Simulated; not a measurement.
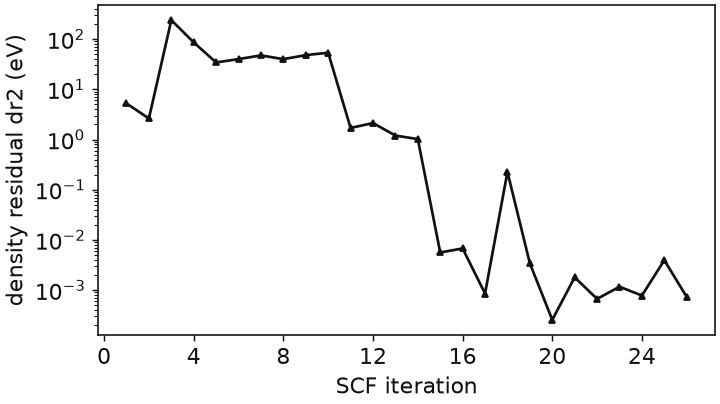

The plot shows the SCF iterations of a calculation: density residual dr2. The run starts from the density of an earlier run.

Program: an electronic-structure code.

```
crystal:
  lattice:
    - [4.0952186583, 0.0, 0.0]
    - [-2.0476093292, 3.5465633922, 0.0]
    - [0.0, 0.0, 4.0150916008]
  atoms:
    - { symbol: As, position: [0.0, 0.0, 0.5] }
    - { symbol: Ce, position: [0.6666666667, 0.3333333333, 0.0], spin: 1.09, spin_axis: [1.0, 1.0, 0.0] }
    - { symbol: Ni, position: [0.3333333333, 0.6666666667, 0.5], spin: 0.05, spin_axis: [1.0, 1.0, 0.0] }
basis:
  ecutwfc: 420
  ecutrho_ratio: 4
kpoints:
  mp_grid: { grid: [8, 8, 8] }
hamiltonian:
  xc: lda
  hubbard: { sites: [{ species: Ce, l: f, u_eff: 6.0 }] }
scf:
  occupations: { method: gaussian, width: 0.05 }
  lower_state_search: "off"
  convergence: { dr2_threshold: 1.0e-09 }
output:
  forces: true
  stress: true
  eigenvalues: true
  populations: true
  hubbard: { sites: [{ species: Ce, l: f }] }
magnetization:
  noncollinear: true
  spin_orbit: true
checkpoint:
  read: start.run
  write: ck
  compress: false
  write_wavefunctions: false
  write_every: 100000
```

Launched with:
```bash
dft run input.yaml --threads 4 --pin off --max-ram 9216MiB --backend cpu --events-out ev --progress --plain --runs-dir out
```

Question: Was self-consistency reached?

Answer: It did not finish: the time limit cut it off after 26 iterations. The residual wanders between about 2.6 × 10⁻⁴ and 0.23 over the last 9 steps, with no lasting fall. The program keeps the magnetisation out of the quasi-Newton mixer until iteration 16 and then restarts the mixer with it. From the first spectrum the program read the system as a metal and chose the Kerker preconditioner.

Question: What is the residual at the start and at the end?

Answer: It starts near 5 and ends near 7 × 10⁻⁴ eV.

Time and hardware: the LDA+U single point with spin-orbit coupling behind this (3 atoms in its input) was stopped at its time limit after 3.1 min of wall time on 4 threads of Arm Neoverse V2, with a peak memory of 2.6 GiB. The host was shared with other jobs. The program was a development build.
